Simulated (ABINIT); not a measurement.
# Hubbard response calculation, with input and output: NiO (part 3 of 3)

The same run, continued: NiO (2 atoms in the cell); Kohn-Sham DFT of a periodic cell, LDA, DFT+U, JTH PAW LDA v2.0, spin-polarised (ABINIT 10.8.3); cutoff 680.28 eV, 6×6×6 k-mesh, fermi-dirac of 0.05 eV, collinear spins. The structure derives from an entry of the Crystallography Open Database.

Geometry of the input (Å; fractional positions):
```
0.0000  2.0859  2.0859
2.0859  0.0000  2.0859
2.0859  2.0859  0.0000
Ni 0.0000  0.0000  0.0000
O  0.5000  0.5000  0.5000
```

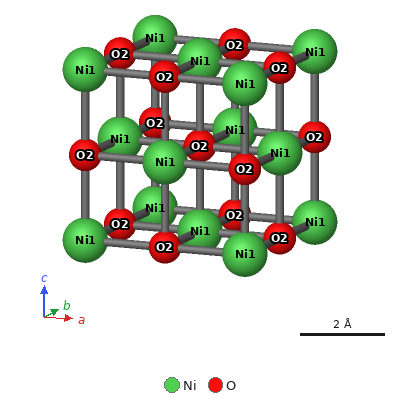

Figure 1. The input geometry (ball-and-stick view of the cell 4 times as large as that of the calculation, set on its symmetry axes, seen slightly off an axis; atoms are numbered from 1 in the order of the input).

**Output, continued**
```
--- !EnergyTermsDC
iteration_state     : {dtset: 1, }
comment             : '"Double-counting" decomposition of free energy'
band_energy         : -1.63690063044098E+01
Ewald energy        : -1.19611653749953E+02
psp_core            :  5.15776066170914E+00
xc_dc               : -4.45600194956734E+01
PAW spherical_terms : -1.17393464049624E+01
internal            : -1.87122265293290E+02
'-kT*entropy'       : -3.34503636864039E-04
total_energy_dc     : -1.87122599796926E+02
total_energy_dc_eV  : -5.09186533842629E+03
...

--- !EnergyTermsWithPAWCore
iteration_state     : {dtset: 1, }
comment             : 'Components of total free energy, including PAW core contributions'
Total energy        : -1.59311747996311E+03
Total energy DC     : -1.59314519602787E+03
Total energy (eV)   : -4.33509350825000E+04
Total energy DC (eV): -4.33516892750435E+04
...

 Cartesian components of stress tensor (hartree/bohr^3)
  sigma(1 1)=  7.99526929E-04  sigma(3 2)=  2.38131338E-11
  sigma(2 2)=  7.99526929E-04  sigma(3 1)= -2.31768946E-10
  sigma(3 3)=  7.99526900E-04  sigma(2 1)=  4.31808940E-14

-Cartesian components of stress tensor (GPa)         [Pressure= -2.3523E+01 GPa]
- sigma(1 1)=  2.35228944E+01  sigma(3 2)=  7.00606583E-07
- sigma(2 2)=  2.35228944E+01  sigma(3 1)= -6.81887780E-06
- sigma(3 3)=  2.35228935E+01  sigma(2 1)=  1.27042576E-09

================================================================================
== DATASET  2 ==================================================================

--- !DatasetInfo
iteration_state: {dtset: 2, }
dimensions: {natom: 2, nkpt: 112, mband: 17, nsppol: 2, nspinor: 1, nspden: 2, mpw: 751, }
cutoff_energies: {ecut:  25.0, pawecutdg:  47.0, }
electrons: {nelect:   2.40000000E+01, charge:   0.00000000E+00, occopt:   3.00000000E+00, tsmear:   1.83746611E-03, }
meta: {optdriver: 0, ionmov: 0, optcell: 0, iscf: 17, paral_kgb: 0, }
...

 Exchange-correlation functional for the present dataset will be:
  LDA: Perdew-Wang 92 LSD fit to Ceperley-Alder data - ixc=7
  J.P.Perdew and Y.Wang, PRB 45, 13244 (1992)

 Real(R)+Recip(G) space primitive vectors, cartesian coordinates (Bohr,Bohr^-1):
 R(1)=  0.0000000  3.9417828  3.9417828  G(1)= -0.1268462  0.1268462  0.1268462
 R(2)=  3.9417828  0.0000000  3.9417828  G(2)=  0.1268462 -0.1268462  0.1268462
 R(3)=  3.9417828  3.9417828  0.0000000  G(3)=  0.1268462  0.1268462 -0.1268462
 Unit cell volume ucvol=  1.2249210E+02 bohr^3
 Angles (23,13,12)=  6.00000000E+01  6.00000000E+01  6.00000000E+01 degrees

 Coarse grid specifications (used for wave-functions):

 getcut: wavevector=  0.0000  0.0000  0.0000  ngfft=  27  27  27
         ecut(hartree)=     25.000   => boxcut(ratio)=   2.07526

 Fine grid specifications (used for densities):

 getcut: wavevector=  0.0000  0.0000  0.0000  ngfft=  36  36  36
         ecut(hartree)=     47.000   => boxcut(ratio)=   2.09257
--------------------------------------------------------------------------------

-inwffil : will read wavefunctions from disk file runi_DS2_WFK

 ******************************************
 DFT+U Method used: FLL
 ******************************************

================================================================================

--- !BeginCycle
iteration_state: {dtset: 2, }
solver: {iscf: 17, nstep: 120, nline: 4, wfoptalg: 10, }
tolerances: {tolvrs: 1.00E-09, }
...

     iter   Etot(hartree)      deltaE(h)  residm     nres2   difmagsph maxmagsph
 ETOT  1  -187.06726176834    -1.871E+02 2.030E-08 2.118E-02 2.914E-07 2.914E-07
 ETOT  2  -187.06726514695    -3.379E-06 2.273E-08 2.726E-02 8.579E-08 2.056E-07
 ETOT  3  -187.06724066782     2.448E-05 7.604E-06 3.521E-04 3.741E-07 4.895E-07
 ETOT  4  -187.06724061350     5.432E-08 1.356E-07 7.125E-05 3.166E-07 1.729E-07
 ETOT  5  -187.06724056037     5.314E-08 2.017E-09 2.839E-05 2.688E-08 1.460E-07
 ETOT  6  -187.06724054687     1.350E-08 2.964E-10 1.333E-05 2.487E-08 1.265E-07
 ETOT  7  -187.06724053593     1.094E-08 7.364E-10 8.025E-08 8.440E-08 6.335E-08
 ETOT  8  -187.06724053591     2.115E-11 2.189E-11 3.877E-09 1.452E-08 4.882E-08
 ETOT  9  -187.06724053591    -3.865E-12 1.658E-12 2.867E-09 2.146E-08 2.736E-08
 ETOT 10  -187.06724053591     1.194E-12 5.226E-14 4.185E-11 5.322E-09 2.204E-08

 At SCF step   10       nres2   =  4.18E-11 < tolvrs=  1.00E-09 =>converged.

 Cartesian components of stress tensor (hartree/bohr^3)
  sigma(1 1)=  7.90113484E-04  sigma(3 2)= -8.34935407E-11
  sigma(2 2)=  7.90113480E-04  sigma(3 1)=  3.79686858E-12
  sigma(3 3)=  7.90113503E-04  sigma(2 1)=  5.43926081E-12

--- !ResultsGS
iteration_state: {dtset: 2, }
comment   : Summary of ground state results
lattice_vectors:
- [  0.0000000,   3.9417828,   3.9417828, ]
- [  3.9417828,   0.0000000,   3.9417828, ]
- [  3.9417828,   3.9417828,   0.0000000, ]
lattice_lengths: [   5.57452,    5.57452,    5.57452, ]
lattice_angles: [ 60.000,  60.000,  60.000, ] # degrees, (23, 13, 12)
lattice_volume:   1.2249210E+02
convergence: {deltae:  1.194E-12, res2:  4.185E-11, residm:  5.226E-14, diffor: null, }
etotal    :  -1.87067241E+02
entropy   :   0.00000000E+00
fermie    :   3.31689599E-01
cartesian_stress_tensor: # hartree/bohr^3
- [  7.90113484E-04,   5.43926081E-12,   3.79686858E-12, ]
- [  5.43926081E-12,   7.90113480E-04,  -8.34935407E-11, ]
- [  3.79686858E-12,  -8.34935407E-11,   7.90113503E-04, ]
pressure_GPa:  -2.3246E+01
xred      :
- [  0.0000E+00,   0.0000E+00,   0.0000E+00, Ni]
- [  5.0000E-01,   5.0000E-01,   5.0000E-01,  O]
cartesian_forces: # hartree/bohr
- [  1.41491340E-11,  -1.31551233E-10,   7.14632502E-11, ]
- [ -1.41491340E-11,   1.31551233E-10,  -7.14632502E-11, ]
force_length_stats: {min:   1.50375932E-10, max:   1.50375932E-10, mean:   1.50375932E-10, }
...

 Integrated electronic and magnetization densities in atomic spheres:
 ------------------------------------------------------------------------------------------------------------
 Radius=ratsph(iatom), smearing ratsm=  0.0000. Diff(up-dn)=approximate z local magnetic moment.
    Atom    Radius    up_density   dn_density  Total(up+dn)  Diff(up-dn)
    1 Ni   1.81432     7.898568     7.898568     15.797136     0.000000
    2  O   1.41465     2.232540     2.232540      4.465081     0.000000
 ------------------------------------------------------------------------------------------------------------
  Sum:                10.131108    10.131108     20.262217     0.000000
 Total magnetization (from the atomic spheres):                0.000000
 Total magnetization (exact up - dn):                          0.000000

 ---------- DFT+U DATA ---------------------------------------------------

 ====== For Atom     1, occupations for correlated orbitals. lpawu =   2

 Atom   1. Occ. for lpawu and for spin  1 =   3.76108
 Atom   1. Occ. for lpawu and for spin  2 =   3.76108
 => On atom   1,  local Mag. for lpawu is       -0.000000

 == Occupation matrix for correlated orbitals:

 Occupation matrix for spin  1
     0.86281    0.00000    0.00000   -0.00000    0.00000
     0.00000    0.86281   -0.00000    0.00000    0.00000
     0.00000   -0.00000    0.58633   -0.00000    0.00000
    -0.00000    0.00000   -0.00000    0.86281   -0.00000
     0.00000    0.00000    0.00000   -0.00000    0.58633

 Occupation matrix for spin  2
     0.86281   -0.00000   -0.00000   -0.00000    0.00000
    -0.00000    0.86281   -0.00000   -0.00000    0.00000
    -0.00000   -0.00000    0.58633    0.00000   -0.00000
    -0.00000   -0.00000    0.00000    0.86281    0.00000
     0.00000    0.00000   -0.00000    0.00000    0.58633

 ---------- calculate U, (J) start ----------

 All pawujat  ok and equal to   1
 macro_uj=1 and nspden=2: standard determination of Hubbard U-parameter

*********************************************************************
************************  Linear Response U  ************************

 Info printed for perturbed atom:    1

  Perturbations           Occupations
 --------------- -----------------------------
    alpha [eV]     Unscreened      Screened
 --------------- -----------------------------
   0.0000000000   7.5320086895   7.5320086895
   0.1000000000   7.5223902643   7.5221692631

                    Scalar response functions:
                    Chi0 [eV^-1]:     -0.21374
                    Chi [eV^-1]:      -0.09839

 The scalar U from the two-point regression scheme is   5.48467 eV.
*********************************************************************
*********************************************************************
Note: For more reliable linear regressions of the response
matrices, it is advised that you have more than two points.
See the LRUJ protocol for more information.

 URES      ii    nat       r_max    U(J)[eV]   U_ASA[eV]   U_inf[eV]
 URES       1      1     0.00000     1.37117     1.10268     1.06674
 URES       2      8     7.88360     4.80755     3.86620     3.74017
 URES       3     27     9.65540     5.28180     4.24758     4.10912
 URES       4     64    15.76710     5.39900     4.34183     4.20030
 URES       5    125    16.72360     5.44080     4.37545     4.23282
 URES       6    216    23.65070     5.45928     4.39032     4.24720

 ---------- calculate U, (J) end --------------

================================================================================

 ----iterations are completed or convergence reached----

 Mean square residual over all n,k,spin=   17.508E-15; max=  52.263E-15
 reduced coordinates (array xred) for    2 atoms
       0.000000000000      0.000000000000      0.000000000000
       0.500000000000      0.500000000000      0.500000000000
 rms dE/dt=  6.8290E-10; max dE/dt=  1.1393E-09; dE/dt below (all hartree)
    1       0.000000001139     -0.000000000211      0.000000000893
    2       0.000000000666      0.000000000463     -0.000000000033

 cartesian coordinates (angstrom) at end:
    1      0.00000000000000     0.00000000000000     0.00000000000000
    2      2.08590164003910     2.08590164003910     2.08590164003910

 cartesian forces (hartree/bohr) at end:
    1      0.00000000001415    -0.00000000013155     0.00000000007146
    2     -0.00000000001415     0.00000000013155    -0.00000000007146
 frms,max,avg= 8.6819585E-11 1.3155123E-10   4.398E-11 -1.530E-10 -7.594E-11 h/b

 cartesian forces (eV/Angstrom) at end:
    1      0.00000000072758    -0.00000000676464     0.00000000367479
    2     -0.00000000072758     0.00000000676464    -0.00000000367479
 frms,max,avg= 4.4644426E-09 6.7646364E-09   2.261E-09 -7.867E-09 -3.905E-09 e/A
 length scales=  5.574522731300  5.574522731300  5.574522731300 bohr
              =  2.949910389063  2.949910389063  2.949910389063 angstroms
 Fermi (or HOMO) energy (hartree) =   0.33169   Average Vxc (hartree)=  -0.48290
 Magnetization (Bohr magneton)=  2.41642581E-08
 Total spin up =  1.20000000E+01   Total spin down =  1.20000000E+01
 Eigenvalues (hartree) for nkpt= 112  k points, SPIN UP:
 kpt#   1, nband= 17, wtk=  0.00463, kpt=  0.0000  0.0000  0.0000 (reduced coord)
  -3.42518   -1.98555   -1.98555   -1.98555   -0.41031    0.21829    0.21829    0.21829
   0.26815    0.26815    0.26815    0.27546    0.27546    0.39282    0.98344    1.02984
   1.02984
      occupation numbers for kpt#   1
   1.00000    1.00000    1.00000    1.00000    1.00000    1.00000    1.00000    1.00000
   1.00000    1.00000    1.00000    1.00000    1.00000    0.00000    0.00000    0.00000
   0.00000
 prteigrs : prtvol=0 or 1, do not print more k-points.

 Eigenvalues (hartree) for nkpt= 112  k points, SPIN DOWN:
 kpt#   1, nband= 17, wtk=  0.00463, kpt=  0.0000  0.0000  0.0000 (reduced coord)
  -3.42518   -1.98555   -1.98555   -1.98555   -0.41031    0.21829    0.21829    0.21829
   0.26815    0.26815    0.26815    0.27546    0.27546    0.39282    0.98344    1.02984
   1.02984
      occupation numbers for kpt#   1
   1.00000    1.00000    1.00000    1.00000    1.00000    1.00000    1.00000    1.00000
   1.00000    1.00000    1.00000    1.00000    1.00000    0.00000    0.00000    0.00000
   0.00000
 prteigrs : prtvol=0 or 1, do not print more k-points.

--- !EnergyTerms
iteration_state     : {dtset: 2, }
comment             : Components of total free energy in Hartree
kinetic             :  3.64216908953571E+01
hartree             :  4.74313629488111E+01
xc                  : -9.41970331542219E+00
Ewald energy        : -1.19611653749953E+02
psp_core            :  5.15776066170914E+00
local_psp           : -1.42283578932382E+02
PAW spherical_terms : -4.79041906326701E+00
internal            : -1.87094540555147E+02
'-kT*entropy'       : -3.43710416064160E-04
total_energy        : -1.87094884265563E+02
total_energy_eV     : -5.09111116039736E+03
...

--- !EnergyTermsDC
iteration_state     : {dtset: 2, }
comment             : '"Double-counting" decomposition of free energy'
band_energy         : -1.63705164896229E+01
Ewald energy        : -1.19611653749953E+02
psp_core            :  5.15776066170914E+00
xc_dc               : -4.45034601617542E+01
PAW spherical_terms : -1.17390270858727E+01
internal            : -1.87066896825494E+02
'-kT*entropy'       : -3.43710416064160E-04
total_energy_dc     : -1.87067240535910E+02
total_energy_dc_eV  : -5.09035893619248E+03
...

--- !EnergyTermsWithPAWCore
iteration_state     : {dtset: 2, }
comment             : 'Components of total free energy, including PAW core contributions'
Total energy        : -1.59311748049651E+03
Total energy DC     : -1.59308983676686E+03
Total energy (eV)   : -4.33509350970146E+04
Total energy DC (eV): -4.33501828728097E+04
...

 Cartesian components of stress tensor (hartree/bohr^3)
  sigma(1 1)=  7.90113484E-04  sigma(3 2)= -8.34935407E-11
  sigma(2 2)=  7.90113480E-04  sigma(3 1)=  3.79686858E-12
  sigma(3 3)=  7.90113503E-04  sigma(2 1)=  5.43926081E-12

-Cartesian components of stress tensor (GPa)         [Pressure= -2.3246E+01 GPa]
- sigma(1 1)=  2.32459412E+01  sigma(3 2)= -2.45646478E-06
- sigma(2 2)=  2.32459412E+01  sigma(3 1)=  1.11707730E-07
- sigma(3 3)=  2.32459418E+01  sigma(2 1)=  1.60028578E-07

== END DATASET(S) ==============================================================
================================================================================

 -outvars: echo values of variables after computation  --------
            acell      5.5745227313E+00  5.5745227313E+00  5.5745227313E+00 Bohr
           etotal1    -1.8712259980E+02
           etotal2    -1.8706724054E+02
            fcart1    -3.4071617102E-12  6.2706410068E-11  1.5838546482E-10
                       3.4071617102E-12 -6.2706410068E-11 -1.5838546482E-10
            fcart2     1.4149134047E-11 -1.3155123305E-10  7.1463250198E-11
                      -1.4149134047E-11  1.3155123305E-10 -7.1463250198E-11
            rprim      0.0000000000E+00  7.0710678120E-01  7.0710678120E-01
                       7.0710678120E-01  0.0000000000E+00  7.0710678120E-01
                       7.0710678120E-01  7.0710678120E-01  0.0000000000E+00
           strten1     7.9952692929E-04  7.9952692943E-04  7.9952690010E-04
                       2.3813133756E-11 -2.3176894572E-10  4.3180894025E-14
           strten2     7.9011348358E-04  7.9011348021E-04  7.9011350273E-04
                      -8.3493540726E-11  3.7968685787E-12  5.4392608114E-12
           xangst      0.0000000000E+00  0.0000000000E+00  0.0000000000E+00
                       2.0859016400E+00  2.0859016400E+00  2.0859016400E+00
             xred      0.0000000000E+00  0.0000000000E+00  0.0000000000E+00
                       5.0000000000E-01  5.0000000000E-01  5.0000000000E-01
 Calculation completed.
```

**File lruj.log**
```
.Version 10.8.3 of LRUJ
--------------------------------------------------------|---------------------------------------
 Linear:        -0.2146873    -0.0984445     5.5000677  |    0.0000545    0.0000029    0.0012204
*************************************************************************************************
*************************************************************************************************
```

**Summary**

```tsv
quantity	value
outcome	converged
space group (tolerance 0.01 Å)	Fm-3m (225)
electrons treated	24
free energy	−5091.1116 eV
Fermi energy	8.989 eV
gap on the k-point mesh	none (metallic)
net moment of the cell	0.00 μB
pressure	−23.38 GPa
largest force (length of the vector)	under 0.001 eV/Å
```

Points of doubt noted for this run: cell small for linear response; cutoff too low for stress; moments collapsed. The cell is under a tension of 23 GPa at this level, so it is not at its volume of zero pressure.

Hardware used: one thread of Arm Neoverse V1. The host was shared with other jobs.
